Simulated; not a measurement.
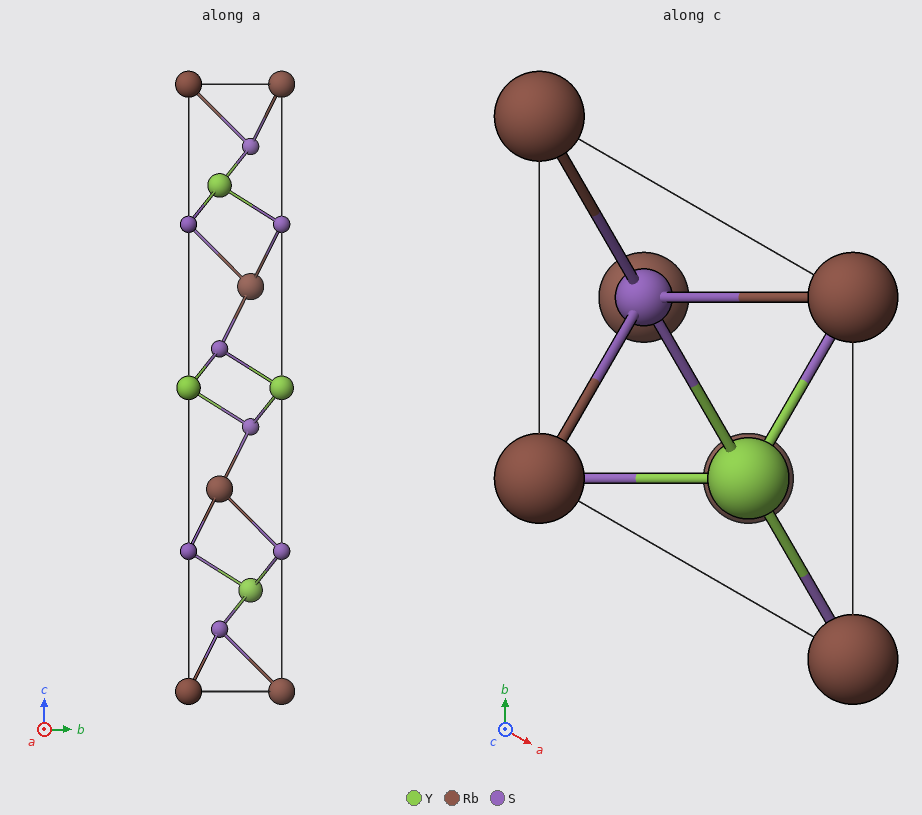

An orthographic ball-and-stick view of the structure, along the a axis and along the c axis. The parallelepiped is the conventional unit cell.

RbYS2, space group R-3m (No. 166), a = 4.07 Å, b = 4.07 Å, c = 22.97 Å, α = 90.00°, β = 90.00°, γ = 120.00°.

Theory: DFT, PAW plane waves, r2SCAN. Numerical settings: a basis cut at 500 eV, k-points about 0.30 Å⁻¹ apart, Fermi-Dirac smearing of 0.011 eV, no spin polarisation.

### Classify it as metallic or gapped, with the value.

A semiconductor at this level, with a gap of 2.73 eV on the k-mesh (the true edges may lie between mesh points, so the gap can be somewhat smaller).

Provenance: a measured structure from the Crystallography Open Database, scaled to 98.1 % of the listed volume. This is the structure after a relaxation with DFT, PAW plane waves, r2SCAN.

Cost: the run behind this (4 atoms in its input) took 37 s of wall time on 2 threads of Arm Neoverse V2, with a peak memory of 0.67 GiB. The host was shared, so the time is rough. The program was a development build.
